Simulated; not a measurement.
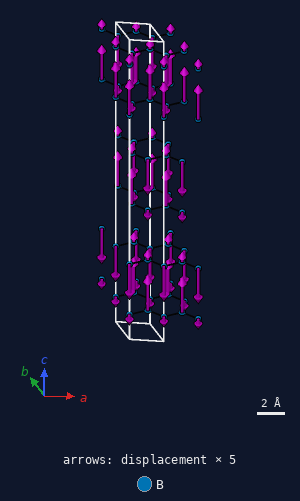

This is a relaxation of solid B (a generated structure, set up in R-3m) (coarse preliminary run). The starting structure is drawn; purple arrows show the displacements (the part carried along by the change of the cell is left out), 5 times their true length.

A ball-and-stick model of the conventional cell (3 times the calculation's cell), repeated 2 × 2 × 1 with one cell outlined, seen from a free direction. Lengths and directions refer to the drawn axes.

Case: C → B on all its sites, cell and atoms relaxed.

Computed with an electronic-structure code, DFT PBE, scalar-relativistic, plane waves, PAW.

The input:
```yaml
crystal:
  lattice:
    - [1.3108049919, 0.7567936149, 9.1149035441]
    - [-1.3108049919, 0.7567936149, 9.1149035441]
    - [0.0, -1.5135872299, 9.1149035441]
  atoms:
    - { symbol: B, position: [0.9175619941, 0.9175619941, 0.9175619941] }
    - { symbol: B, position: [0.2508919214, 0.2508919214, 0.2508919214] }
    - { symbol: B, position: [0.7491080786, 0.7491080786, 0.7491080786] }
    - { symbol: B, position: [0.0824380059, 0.0824380059, 0.0824380059] }
basis:
  ecutwfc: 420
kpoints:
  mp_grid: { grid: [12, 12, 12] }
hamiltonian:
  xc: pbe
scf:
  occupations: { method: gaussian, width: 0.1 }
output:
  forces: true
  stress: true
  eigenvalues: true
relax:
  adjacent_minimum: "off"
  f_tol: 0.05
  max_steps: 60
  cell: { stress_tol: 0.5 }
```

Launched with:
```bash
dft run input.yaml --threads 1 --pin off --max-ram 2560MiB --backend cpu --events-out ev --progress --plain --runs-dir out
```

What happened in the run?

Over 25 accepted moves (28 points after the start) the energy falls by 6.376 eV per cell of the calculation. Largest force component: 0.0022 eV/Å at the start, 0.0064 eV/Å at the end. Pressure: 38.81 GPa at the start and 0.02 GPa at the end. The line search rejected the trial step at point 24 of the run, counted from 0. At 2 points the geometry stayed and the basis and grid were re-selected for the new cell (energy shift of 7.8 meV per cell of the calculation at most each time). The largest moves relative to the cell, 0.66 Å, are those of B2 and B3. B2 goes along −c. Cell: a = b 2.622 → 2.852 Å (+8.8 %), c 27.345 → 12.471 Å (−54.4 %). Volume −46.0 %. Near-neighbour distances that change, for instance: B2–B3 4.849 → 1.825 Å, B1–B3 4.606 → 1.645 Å, B1–B4 4.508 → 1.655 Å, B1–B2 1.514 → 1.856 Å. New near contacts form: B1–B3 (4.61 → 1.64 Å), B1–B4 (4.51 → 1.65 Å), B2–B3 (4.85 → 1.83 Å), B2–B4 (4.61 → 1.64 Å). Among the angles between lasting bonds that change: B4–B3–B4 120.0° → 100.4°. The space group stays R-3m (No. 166). Cost: 2.6 min on 1 thread of Arm Neoverse V2, with other jobs on the host, peak memory 0.35 GiB.
